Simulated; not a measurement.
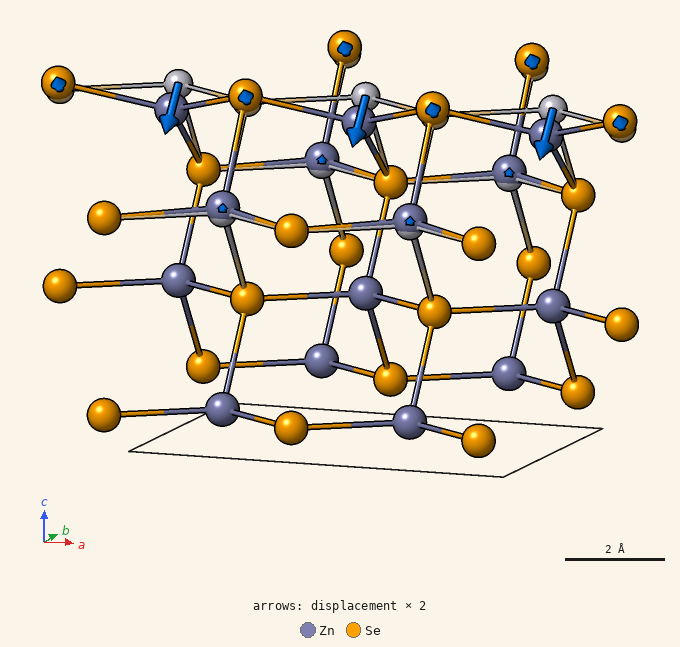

This is a constrained relaxation of a slab of composition ZnSe (cut from the F-43m phase). The starting structure is drawn faded, the final one solid; blue arrows show the displacements, magnified 2 times.

A ball-and-stick model of the cell of the calculation, outlined in the plane, without the vacuum (origin shifted), seen slightly off an axis.

Case: clean slab, lower planes held. The slab is the (1 1 0) face of ZnSe. 8 atoms are held fixed.

Level of theory: DFT PBE, scalar-relativistic, plane waves, PAW.

Input file:
```yaml
crystal:
  lattice:
    - [8.10604627, 0.0, 0.0]
    - [0.0, 5.7318402861, 0.0]
    - [0.0, 0.0, 22.0795347025]
  atoms:
    - { symbol: Zn, position: [0.25, 0.5, 0.362326476] }
    - { symbol: Zn, position: [0.75, 0.5, 0.362326476] }
    - { symbol: Se, position: [0.5, 0.25, 0.362326476] }
    - { symbol: Se, position: [0.0, 0.25, 0.362326476] }
    - { symbol: Zn, position: [0.5, 0.0, 0.4541088253] }
    - { symbol: Zn, position: [0.0, 0.0, 0.4541088253] }
    - { symbol: Se, position: [0.75, 0.75, 0.4541088253] }
    - { symbol: Se, position: [0.25, 0.75, 0.4541088253] }
    - { symbol: Zn, position: [0.75, 0.5, 0.5458911747] }
    - { symbol: Zn, position: [0.25, 0.5, 0.5458911747] }
    - { symbol: Se, position: [0.0, 0.25, 0.5458911747] }
    - { symbol: Se, position: [0.5, 0.25, 0.5458911747] }
    - { symbol: Zn, position: [0.0, 0.0, 0.637673524] }
    - { symbol: Zn, position: [0.5, 0.0, 0.637673524] }
    - { symbol: Se, position: [0.25, 0.75, 0.637673524] }
    - { symbol: Se, position: [0.75, 0.75, 0.637673524] }
basis:
  ecutwfc: 420
kpoints:
  mp_grid: { grid: [2, 3, 1] }
hamiltonian:
  xc: pbe
scf:
  occupations: { method: gaussian, width: 0.05 }
output:
  forces: true
  eigenvalues: true
  write_density: true
  write_potential: true
  elf: true
  volumetric_format: npy
relax:
  adjacent_minimum: "off"
  f_tol: 0.03
  max_steps: 70
  constraints: [{ sites: [0, 1, 2, 3, 4, 5, 6, 7] }]
efield:
  axis: 3
  dipole_correction: true
  ramp_width: 0.04
```

Command:
```bash
dft run input.yaml --threads 4 --pin off --max-ram 12288MiB --backend cpu --events-out ev --progress --plain --runs-dir out
```

Atoms of which element are displaced furthest, and by how much?

Answer. Zinc: up to 0.60 Å, against 0.19 Å for selenium.

What did the optimiser do to the structure, and how much energy did it gain?

Answer. After 4 geometry steps the energy has fallen by 0.927 eV per cell of the calculation. Largest force component left free by the constraints: 1.1 eV/Å at the start, 0.025 eV/Å at the end. The largest moves, 0.60 Å, are those of Zn13 and Zn14. Zn13 goes at 40° to the normal (−c side). Largest moves by element: Zn 0.60 Å, Se 0.19 Å. The lattice vectors keep their values. Among the contacts that change: Se7–Zn9 2.482 → 2.556 Å, Se11–Zn13 2.482 → 2.410 Å, Zn10–Se15 2.482 → 2.459 Å, Zn5–Se12 2.482 → 2.498 Å. Among the angles between lasting bonds that change: Zn10–Se15–Zn13 109.5° → 92.1°, Zn5–Se12–Zn14 109.5° → 94.7°, Se11–Zn13–Se15 109.5° → 122.0°. The run took 47 s on 4 threads of Intel(R) Xeon(R) 6975P-C (Granite Rapids), on a shared host, peak memory 2.3 GiB.
